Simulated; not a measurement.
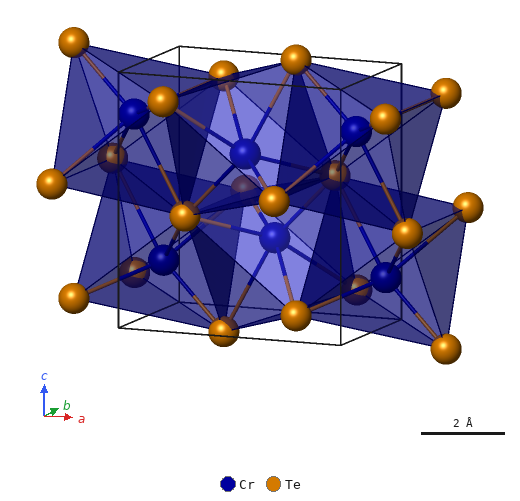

Fig. 1: The structure as given in the input (polyhedral view of the cell of the calculation, seen slightly off an axis; polyhedra are completed across the faces of the cell). An atom can appear more than once, as a periodic image.

Single-point calculation, with input and output: CrTe

System: CrTe (8 atoms in the cell).
Method: DFT LDA+U+J, scalar-relativistic, plane waves, PAW, U = 2 eV, J = 0.5 eV on Cr atom 1 d; U = 2 eV, J = 0.5 eV on Cr atom 2 d; U = 2 eV, J = 0.5 eV on Cr atom 3 d; U = 2 eV, J = 0.5 eV on Cr atom 4 d, no spin polarisation.

The structure derives from an entry of the Crystallography Open Database. It belongs to a series of runs on one base structure; here: no spin polarisation. Figures and captions count atoms from 1; the log counts them from 0 in places.

What the program printed
```
Cr: projections on atomic orbitals take those of the free atom [Ne] 3s2 3p6 3d5 4s1, of charge +0.00 (hamiltonian.pseudopotentials.projection_atoms); the dataset's partial waves leave at most 7.0e-7 of an orbital's norm unspanned inside its sphere
Te: projections on atomic orbitals take those of the free atom [Kr] 4d10 5s2 5p4, of charge +0.00 (hamiltonian.pseudopotentials.projection_atoms); the dataset's partial waves leave at most 7.8e-6 of an orbital's norm unspanned inside its sphere
Engine: dft, aarch64-unknown-linux-gnu
Pseudopotentials: kind: paw
Pseudopotential: Cr, paw, valence charge 14, recommended cutoff 420 eV (normal), Cr.paw
Pseudopotential: Te, paw, valence charge 16, recommended cutoff 420 eV (normal), Te.paw
Functional definition: SPW92
  exchange = slater_x
  correlation = pw_c
Crystal: 8 atoms, lattice volume = 135.616 Å³
Basis set: ecut = 420 eV, 2659 PW (Γ)
Bands: 72, of which v1, the nominal top of the filled ones, is band 60 counted from 1 (59 counted from 0)
Symmetry: 8 space group operations
Space group: Pnma (ITA 62), of the structure as read, at distance tolerance 5.1e-5 Å
k-points: 12 of 45
Non-local potential: Cr, projectors of the file, l = 0: 3, l = 1: 2, l = 2: 3, l = 3: 1
Non-local potential: Te, projectors of the file, l = 0: 2, l = 1: 2, l = 2: 2, l = 3: 2
PAW form: soft (Blöchl's): semilocal exchange-correlation on the pseudo side does not see the compensation charge
PAW frozen core: Cr, regenerated for the run's functional, and the local potential with it (the file was generated under x = pbe(κ = 0.804, μ = 0.2195149727645171), c = pbe(β = 0.06672455060314922))
PAW frozen core: Te, regenerated for the run's functional, and the local potential with it (the file was generated under x = pbe(κ = 0.804, μ = 0.2195149727645171), c = pbe(β = 0.06672455060314922))
PAW one-centre angular grid: Cr, 590 points (default); XC on 64 Gauss nodes
PAW one-centre angular grid: Te, 590 points (default); XC on 64 Gauss nodes
Initial density: superposition of atomic densities (chi_scale 0.1, normalization cell, long waves of neutral atoms under a Hubbard term (reshape's long-wave potential 0.00 eV rms, cloud 2.77 Å wide))
Initial wavefunctions: pseudopotential atomic-orbital guess
Functional: x = slater, c = lda
SCF iter   1: F=—  HF=-40592.009696 eV  |F-HF|=—  |Δ(HF+E_count)|=         —  Δρ=5.60e-2  dr2=5.13e0  ethr=3.10e-3  ⟨swp⟩=6.0  Hψ=3035  notcnv=0
preconditioner: auto → Kerker (q_TF=auto, 2.673 Å⁻¹)  [metal: Δε(μ)=0.020 eV  Ē_g=6.366 eV  σ=0.050 eV  W_gap=0.21  n_scr=42 (ndim 8)  ℏωp=22.1 eV  f_vac=0.000  D(μ)=20.70/eV (n_scr^D=324)]
SCF iter   2: F=—  HF=-40591.000203 eV  |F-HF|=—  |Δ(HF+E_count)|=    1.01e0  Δρ=3.15e-2  dr2=2.48e0  ethr=3.10e-3  ⟨swp⟩=2.4  Hψ=1435  notcnv=0  defer=43
SCF iter   3: F=—  HF=-40590.583891 eV  |F-HF|=—  |Δ(HF+E_count)|=   4.16e-1  Δρ=2.70e-2  dr2=8.92e-1  ethr=2.07e-3  ⟨swp⟩=2.0  Hψ=1162  notcnv=0  defer=43
SCF iter   4: F=—  HF=-40590.341542 eV  |F-HF|=—  |Δ(HF+E_count)|=   2.42e-1  Δρ=5.39e-3  dr2=6.30e-2  ethr=7.43e-4  ⟨swp⟩=2.2  Hψ=1356  notcnv=0  defer=43
SCF iter   5: F=—  HF=-40590.330765 eV  |F-HF|=—  |Δ(HF+E_count)|=   1.08e-2  Δρ=2.61e-3  dr2=7.92e-3  ethr=5.25e-5  ⟨swp⟩=2.0  Hψ=1162  notcnv=0  defer=43
SCF iter   6: F=—  HF=-40590.330106 eV  |F-HF|=—  |Δ(HF+E_count)|=   6.59e-4  Δρ=1.69e-3  dr2=1.96e-3  ethr=6.60e-6  ⟨swp⟩=2.0  Hψ=1050  notcnv=0  defer=43
SCF iter   7: F=—  HF=-40590.329568 eV  |F-HF|=—  |Δ(HF+E_count)|=   5.38e-4  Δρ=4.57e-4  dr2=2.54e-4  ethr=1.63e-6  ⟨swp⟩=2.0  Hψ=915  notcnv=0  defer=43
SCF iter   8: F=—  HF=-40590.329537 eV  |F-HF|=—  |Δ(HF+E_count)|=   3.15e-5  Δρ=2.19e-4  dr2=4.91e-5  ethr=2.12e-7  ⟨swp⟩=2.1  Hψ=1028  notcnv=0  defer=43
SCF iter   9: F=—  HF=-40590.329513 eV  |F-HF|=—  |Δ(HF+E_count)|=   2.38e-5  Δρ=7.31e-5  dr2=3.40e-6  ethr=4.09e-8  ⟨swp⟩=2.0  Hψ=1076  notcnv=0  defer=43
SCF iter  10: F=—  HF=-40590.329513 eV  |F-HF|=—  |Δ(HF+E_count)|=   3.48e-7  Δρ=2.38e-5  dr2=5.56e-7  ethr=2.83e-9  ⟨swp⟩=2.0  Hψ=1065  notcnv=0  defer=43
SCF iter  11: F=-40590.329513 eV  HF=-40590.329513 eV  |F-HF|=8.11e-8  |Δ(HF+E_count)|=   6.01e-8  Δρ=1.08e-5  dr2=6.43e-8  ethr=8.33e-11  ⟨swp⟩=10.3  Hψ=3301  notcnv=0
SCF 1 converged in 11 iterations: F = -40590.329513 eV  dr2 = 6.43e-8
  greatest PAW one-centre occupation: 1.000 electrons in one spin orbital (limit 2), on the Cr atom at site 1 (counted from 0), in its partial waves of l = 0
```

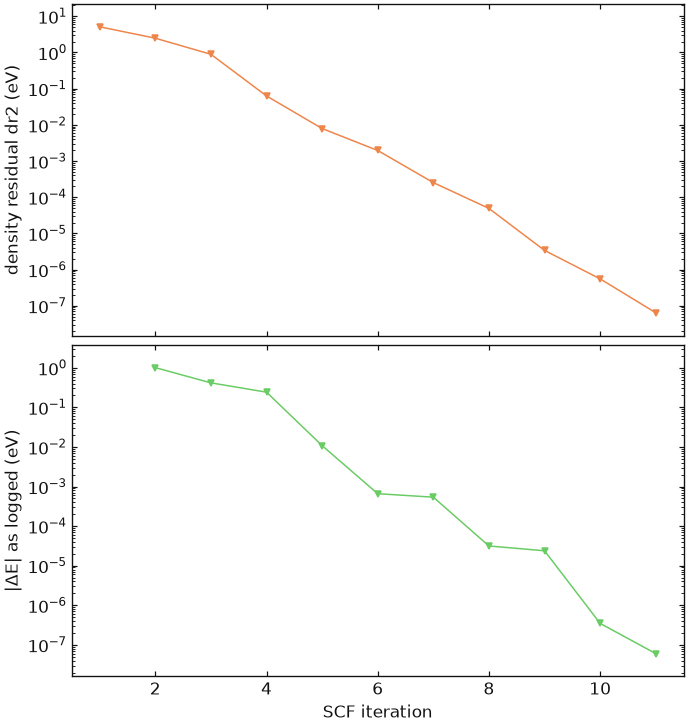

Fig. 2: Convergence of the self-consistent field: density residual dr2 and size of the energy change against the SCF iteration. The residual falls at every step.

```
SCF converged after 11 iterations
Free energy (F): -40590.329513 eV
Harris-Foulkes:  -40590.329513 eV  (|F-HF|=8.11e-8)
Internal energy: -40590.307018 eV  (E = F + TS)
E sigma→0 (E₀):  -40590.318266 eV
Entropy (-TS):   -0.022495 eV (-2.812 meV/atom)
Fermi energy:    16.895503 eV
--- Per-component energies (eV) ---
  E_band       = -1289.091446
  E_kinetic    = 2139.253566
  E_local      = -9110.050090  (includes V_loc(G=0)·N_el)
  E_nonlocal   = -866.368006
  E_hartree    = 5108.192535
  E_xc         = -1060.846335
  E_vxc        = -1145.322238  (∫ρ·V_xc dr)
  E_hubbard    = 7.103749  (on-site DFT+U / exact-exchange correction)
  E_vhub       = -2.728720  (the Hubbard potential's part of the band-sum identity)
  E_paw        = -22622.892233  (= ΣΔE_a)
  E_vpaw       = -2520.261759  (= ΣTr[D̂ρ^β])
  E_aug_tail   = 0.000607  (compensation charges beyond the density's cutoff)
  E_ewald      = -14188.875956
  E_core_change = 4.175144  (= ΣΔE_core)
  E_smearing   = -0.022495  (= −TS)
  E_closure    = 0.000000  (closes the sum)
  Σ components = -40590.329513   (vs F -40590.329513, Δ=0.00e0)
--- DFT+U+J on-site energies (Liechtenstein; fll double counting; per corrected site; eV) ---
  site 0 (l=d): U=2.0000  J=0.5000  Tr N=5.6454  E_int=25.428727  E_dc=23.652790  E_U=1.775937
  site 1 (l=d): U=2.0000  J=0.5000  Tr N=5.6454  E_int=25.428727  E_dc=23.652790  E_U=1.775937
  site 2 (l=d): U=2.0000  J=0.5000  Tr N=5.6454  E_int=25.428727  E_dc=23.652790  E_U=1.775937
  site 3 (l=d): U=2.0000  J=0.5000  Tr N=5.6454  E_int=25.428727  E_dc=23.652790  E_U=1.775937
--- Forces (eV/Å), atoms counted from 1 ---
  atom   1  Cr    -1.49538818     0.00000000     2.25393774
  atom   2  Cr     1.49538818     0.00000000    -2.25393774
  atom   3  Cr     1.49538818     0.00000000     2.25393774
  atom   4  Cr    -1.49538818     0.00000000    -2.25393774
  atom   5  Te     2.80871068    -0.00000000     2.20816339
  atom   6  Te    -2.80871068    -0.00000000    -2.20816339
  atom   7  Te    -2.80871068    -0.00000000     2.20816339
  atom   8  Te     2.80871068     0.00000000    -2.20816339
  max |Σ_I F_I| component: 8.88e-16 eV/Å
--- Stress (GPa, compression-positive) ---
       12.138213       0.000000       0.000000
        0.000000       0.080369       0.000000
        0.000000       0.000000      14.329390
  P = ⅓ Tr σ = 8.8493 GPa (88.493 kbar)
--- Band table (eV; the first three rows and the last of 12) ---
  k-point 0: bands = ["-53.7498", "-53.7409", "-53.7403", "-53.7315", "-25.6662", "-25.6631", "-25.5846", "-25.5666", "-25.5648", "-25.5425", "-25.4985", "-25.4968", "-25.4937", "-25.4893", "-25.4587", "-25.4454", "-20.7524", "-20.7484", "-20.7472", "-20.7427", "-20.7382", "-20.7315", "-20.7297", "-20.7279", "-20.7268", "-20.7237", "-20.7226", "-20.7211", "-20.7184", "-20.7136", "-20.7122", "-20.7119", "-20.7116", "-20.7104", "-20.7075", "-20.7061", "1.9891", "4.2038", "4.5679", "4.7930", "9.2004", "9.3846", "11.6107", "11.9753", "12.3564", "12.8309", "13.0063", "13.4245", "13.5019", "14.3450", "14.8264", "14.8800", "15.2868", "15.5190", "15.6401", "15.8826", "16.0512", "16.1669", "16.3045", "16.9125", "16.9127", "16.9809", "17.1621", "17.2775", "17.7201", "18.3586", "18.6878", "19.0076", "19.2692", "20.0639", "20.3773", "20.8684"]
  k-point 1: bands = ["-53.7486", "-53.7452", "-53.7360", "-53.7327", "-25.6653", "-25.6637", "-25.5827", "-25.5764", "-25.5539", "-25.5453", "-25.4984", "-25.4975", "-25.4929", "-25.4908", "-25.4550", "-25.4484", "-20.7472", "-20.7467", "-20.7457", "-20.7389", "-20.7341", "-20.7316", "-20.7310", "-20.7308", "-20.7284", "-20.7269", "-20.7254", "-20.7209", "-20.7188", "-20.7154", "-20.7128", "-20.7121", "-20.7102", "-20.7101", "-20.7096", "-20.7073", "2.3627", "3.3507", "4.6778", "4.8706", "9.5507", "10.6896", "10.7543", "12.0063", "12.4772", "13.0045", "13.0522", "13.3195", "13.5964", "13.7458", "14.2997", "14.5866", "14.9072", "15.0225", "15.8080", "16.0483", "16.1214", "16.3680", "16.4084", "16.6748", "16.7589", "16.7988", "17.5838", "17.5854", "18.1050", "18.3396", "18.3882", "18.4410", "19.7607", "20.1063", "20.2036", "20.7449"]
  k-point 2: bands = ["-53.7488", "-53.7410", "-53.7398", "-53.7321", "-25.6658", "-25.6633", "-25.5823", "-25.5660", "-25.5617", "-25.5431", "-25.5176", "-25.5142", "-25.4789", "-25.4777", "-25.4617", "-25.4498", "-20.7564", "-20.7469", "-20.7437", "-20.7424", "-20.7392", "-20.7332", "-20.7313", "-20.7257", "-20.7236", "-20.7234", "-20.7201", "-20.7182", "-20.7176", "-20.7128", "-20.7126", "-20.7111", "-20.7110", "-20.7106", "-20.7084", "-20.7069", "2.3675", "4.3844", "4.6803", "4.8450", "9.6171", "9.6867", "11.4038", "11.6873", "12.1339", "12.3172", "12.5123", "12.8456", "13.1516", "13.6821", "14.3675", "14.5414", "15.1063", "15.3934", "15.5885", "15.9759", "16.2892", "16.4054", "16.4794", "16.5865", "16.7263", "17.2082", "17.2287", "17.9075", "18.0055", "18.0375", "18.1409", "18.8939", "19.0982", "19.4840", "19.5532", "20.0568"]
  k-point 11: bands = ["-53.7433", "-53.7420", "-53.7382", "-53.7369", "-25.6419", "-25.6416", "-25.5964", "-25.5951", "-25.5478", "-25.5466", "-25.5343", "-25.5335", "-25.4700", "-25.4693", "-25.4634", "-25.4616", "-20.7496", "-20.7484", "-20.7429", "-20.7423", "-20.7369", "-20.7333", "-20.7332", "-20.7307", "-20.7217", "-20.7204", "-20.7187", "-20.7181", "-20.7143", "-20.7126", "-20.7118", "-20.7109", "-20.7093", "-20.7088", "-20.7088", "-20.7078", "3.9163", "4.3676", "4.5363", "4.6015", "9.6628", "9.8919", "10.2393", "10.4947", "12.2390", "12.6889", "12.8339", "12.9849", "13.2053", "13.2315", "13.4810", "13.5475", "15.0196", "15.2203", "15.4978", "15.5790", "16.3834", "16.5006", "16.8096", "16.8780", "16.9928", "17.0362", "17.2021", "17.2720", "18.1338", "18.3639", "18.4838", "18.8355", "19.0721", "19.2973", "19.7122", "19.9189"]
Occupation matrices written to [file]
--- Löwdin populations: 8 sites ---
  site symbol       q [e]
     0     Cr     14.1513
     1     Cr     14.1513
     2     Cr     14.1513
     3     Cr     14.1513
     4     Te     15.6715
     5     Te     15.6715
     6     Te     15.6715
     7     Te     15.6715
  spilling = 0.005908 (of n_electrons = 120.000000)
--- Occupation matrices: 4 shells (run DFT+U table (all-electron-ortho-atomic); ε = 2.00e-2, under-converged) ---
  Cr0 d_3D: site group Cs (m)
  Cr0 d_3D -      Tr n = 2.8227  λ = 0.418 0.531 0.533 0.649 0.693  [yz 0.75 A''(1.00) | 2× x2-y2 0.43 A'(1.00) | xy 0.75 A''(1.00) | z2 0.65 A'(1.00)]
  Cr1 d_3D: site group Cs (m)
  Cr1 d_3D -      Tr n = 2.8227  λ = 0.418 0.531 0.533 0.649 0.693  [yz 0.75 A''(1.00) | 2× x2-y2 0.43 A'(1.00) | xy 0.75 A''(1.00) | z2 0.65 A'(1.00)]
  Cr2 d_3D: site group Cs (m)
  Cr2 d_3D -      Tr n = 2.8227  λ = 0.418 0.531 0.533 0.649 0.693  [yz 0.75 A''(1.00) | 2× x2-y2 0.43 A'(1.00) | xy 0.75 A''(1.00) | z2 0.65 A'(1.00)]
  Cr3 d_3D: site group Cs (m)
  Cr3 d_3D -      Tr n = 2.8227  λ = 0.418 0.531 0.533 0.649 0.693  [yz 0.75 A''(1.00) | 2× x2-y2 0.43 A'(1.00) | xy 0.75 A''(1.00) | z2 0.65 A'(1.00)]
  Tr n, λ and their labels are of the run-group-symmetrised matrices; stabiliser: 16 of 16 elements of G0×{1,Θ} (closed), max defect 8.7e-16 at τ = 6.3e-3
```

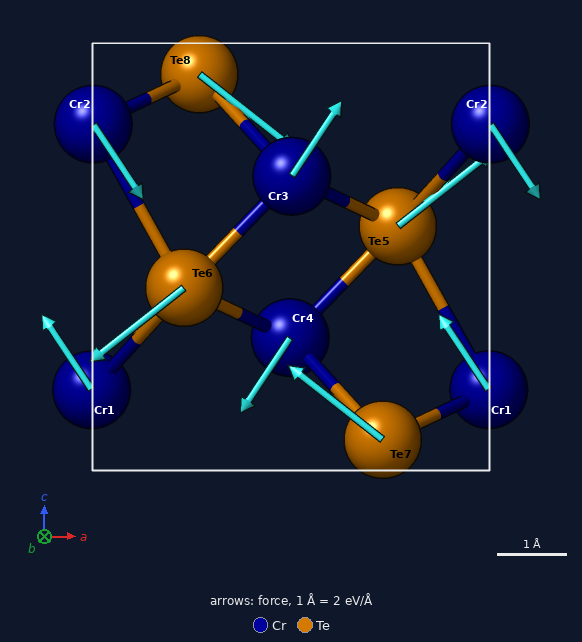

Fig. 3: Forces on the atoms as teal arrows (ball-and-stick view of the cell of the calculation, along the b axis; atoms are numbered from 1 in the order of the input). The largest act on all 4 Te atoms (3.57 eV/Å); all 4 Cr atoms (2.70 eV/Å). The geometry is not a stationary point of this energy.

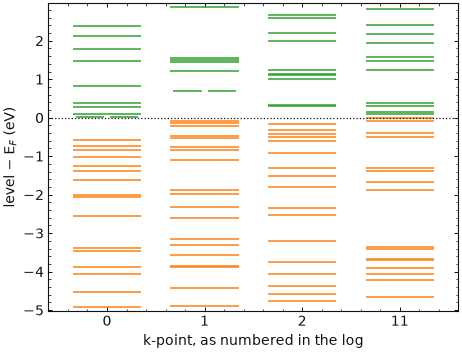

Fig. 4: Kohn–Sham levels near the Fermi level (dotted) at the few k-points that the log prints; levels within 0.02 eV of each other stand side by side. The system is metallic on the full mesh.

This output came from the following input.

The input
```yaml
crystal:
  lattice:
    - [5.82999984, 0.0, 0.0]
    - [0.0, 3.7099999, 0.0]
    - [0.0, 0.0, 6.26999983]
  atoms:
    - { symbol: Cr, position: [0.998, 0.75, 0.189] }
    - { symbol: Cr, position: [0.002, 0.25, 0.811] }
    - { symbol: Cr, position: [0.502, 0.25, 0.689] }
    - { symbol: Cr, position: [0.498, 0.75, 0.311] }
    - { symbol: Te, position: [0.769, 0.75, 0.572] }
    - { symbol: Te, position: [0.231, 0.25, 0.428] }
    - { symbol: Te, position: [0.731, 0.25, 0.072] }
    - { symbol: Te, position: [0.269, 0.75, 0.928] }
basis:
  ecutwfc: 420
  ecutrho_ratio: 4
kpoints:
  mp_grid: { grid: [3, 5, 3] }
hamiltonian:
  xc: lda
  hubbard:
    sites:
      - { site: 0, l: d, u: 2.0, j: 0.5 }
      - { site: 1, l: d, u: 2.0, j: 0.5 }
      - { site: 2, l: d, u: 2.0, j: 0.5 }
      - { site: 3, l: d, u: 2.0, j: 0.5 }
scf:
  occupations: { method: gaussian, width: 0.05 }
  lower_state_search: "off"
  max_iter: 150
output:
  forces: true
  stress: true
  eigenvalues: true
  populations: true
  hubbard:
    sites:
      - { site: 0, l: d }
      - { site: 1, l: d }
      - { site: 2, l: d }
      - { site: 3, l: d }
```

Command:
```bash
dft run input.yaml --threads 4 --pin off --max-ram 6144MiB --backend cpu --events-out ev --progress --plain --runs-dir out
```

Key numbers

```tsv
quantity	value
outcome	converged
space group (tolerance 0.01 Å)	Pnma (62)
electrons treated	120
free energy	−40590.3295 eV
Fermi energy	16.896 eV
gap on the k-point mesh	none (metallic)
pressure	8.85 GPa
largest force (length of the vector)	3.573 eV/Å
hardware	4 threads of Arm Neoverse V2, 24 GiB of memory available, shared host
wall time	3.5 s (CPU time 13 s)
peak memory	0.6 GiB
```

The run has no spin polarisation, so a magnetic state may lie lower.
